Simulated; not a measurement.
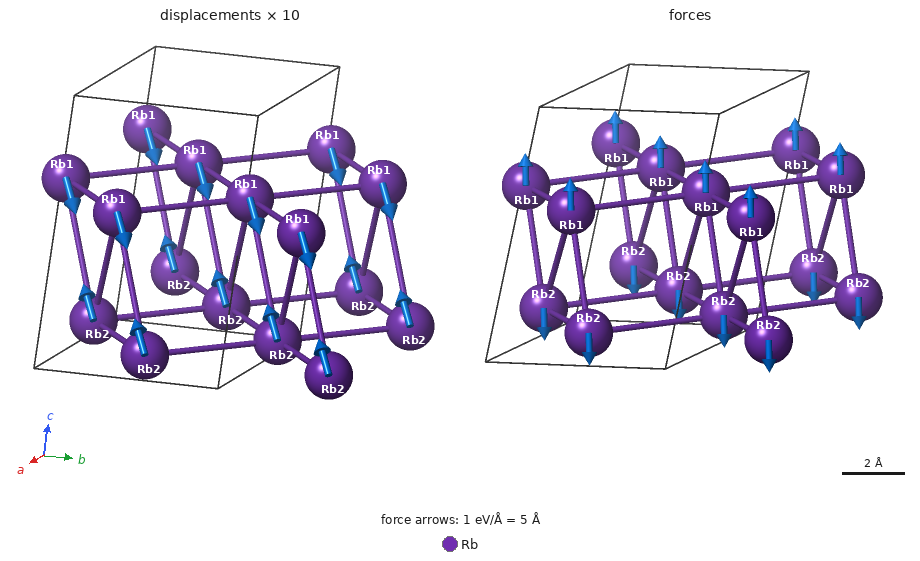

Left: a symmetric starting cell of Rb (made from another compound by putting Rb in place of K), with blue arrows for the displacements applied to it (without the part that the change of the cell carries along). Right: the displaced structure with the computed forces. Besides, the cell is strained by +2.6 % along [3 −3 −1], −1.6 % along [3 1 2], −12.6 % along [1 3 −2] (volume −11.8 %). Style: ball-and-stick. Shown: the conventional cell (2 times the calculation's cell), repeated 2 × 2 × 1 with one cell outlined, slightly off an axis. Lengths and directions refer to the drawn axes.

Computed with an electronic-structure code, DFT PBE, scalar-relativistic, plane waves, PAW. Set-up: plane-wave cutoff 420 eV; k-point mesh 10 × 10 × 6; occupations gaussian; smearing width 0.1 eV; no spin polarisation.

**Where do the forces point?**

Atoms are displaced by 0.14 Å relative to the cell: Rb1 0.14 Å along [1 2 −2]. No relaxation follows. The starting cell wasn't computed here and needn't be at equilibrium, so pressure and forces aren't due to the change alone. The pressure is 0.7 GPa (not all of it need come from the change, since the unchanged cell can be under pressure at this level too). The principal stresses (compression positive) are 1.2 GPa roughly along [2 3 −1], 0.9 GPa roughly along [2 0 3], none along the third axis. The largest forces, 0.21 eV/Å, act on Rb1 and Rb2; on Rb1 it points along [0 −1 3]. The forces mostly point back along the displacements (cosine −0.89). Near-neighbour distances before and after: Rb–Rb 4.823 → 4.079 to 4.927 Å, Rb–Rb 4.639 → 4.232 to 4.741 Å, Rb–Rb 4.799 → 4.654 Å, Rb–Rb 4.770 → 4.716 Å. The space group stays P-1 (No. 2).

Run time: the PBE single point behind this (2 atoms in its input) took 69 s of wall time on one thread (processor not recorded). Command: `dft run input.yaml --threads 1 --pin off --max-ram 1331MiB --backend cpu --events-out ev --progress --plain --runs-dir out`. The program was a development build.
